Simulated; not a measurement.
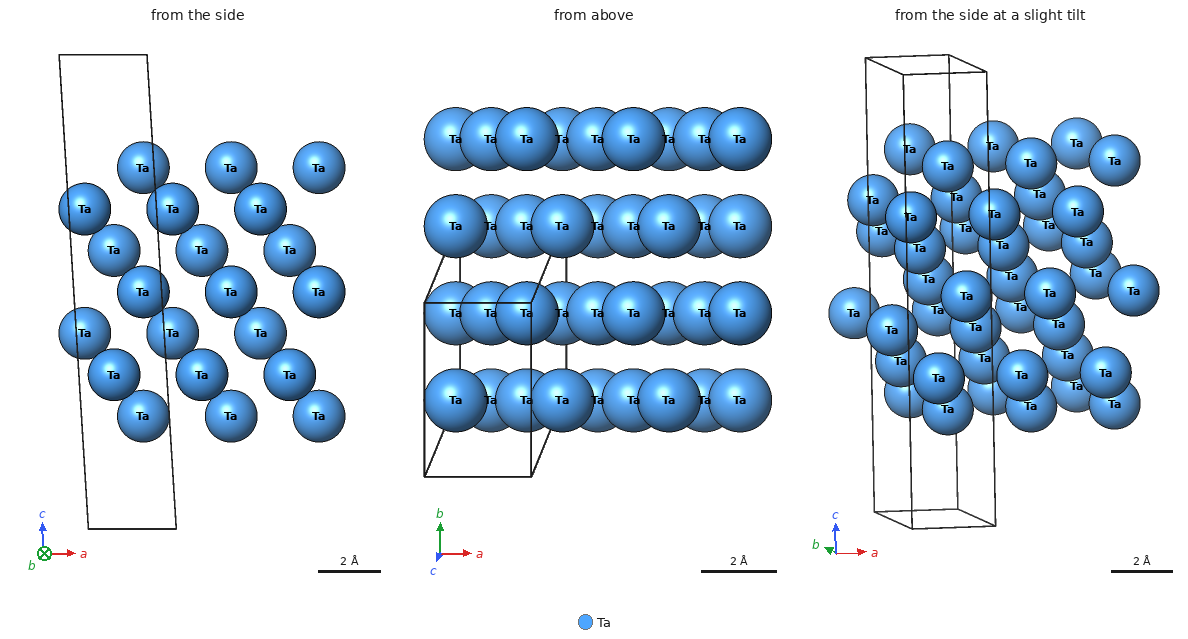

A spheres-only picture of a periodic slab, seen from the side, from above and from the side at a slight tilt. The surface normal points up in side views; the box is the simulation cell. 3×2 cells are drawn in the plane, with atoms at the edges repeated.

The cell holds 7 Ta.

Question: What is its extent along the surface normal?

Answer: About 8 Å from the lowest to the highest atom, with about 7 Å of vacuum to the next image.

Question: Go down through the slab and list the planes.

Answer: Seven planes: Ta / Ta / Ta / Ta / Ta / Ta / Ta.

The cell started as a structure as deposited in the Crystallography Open Database. The crystal was then opened or pressed together across a cut. The program was used for an electronic-structure calculation on it.

At this level of theory the run's own cell isn't at rest (forces up to 1.0 eV/Å), so its distances can differ from those at equilibrium, the more so the softer the solid.

Run time: the PBE single point behind this (7 atoms in its input) took 1.8 min of wall time on 2 threads of Arm Neoverse V2, with a peak memory of 2.5 GiB. The host was shared, so the time is rough. The program was a development build.
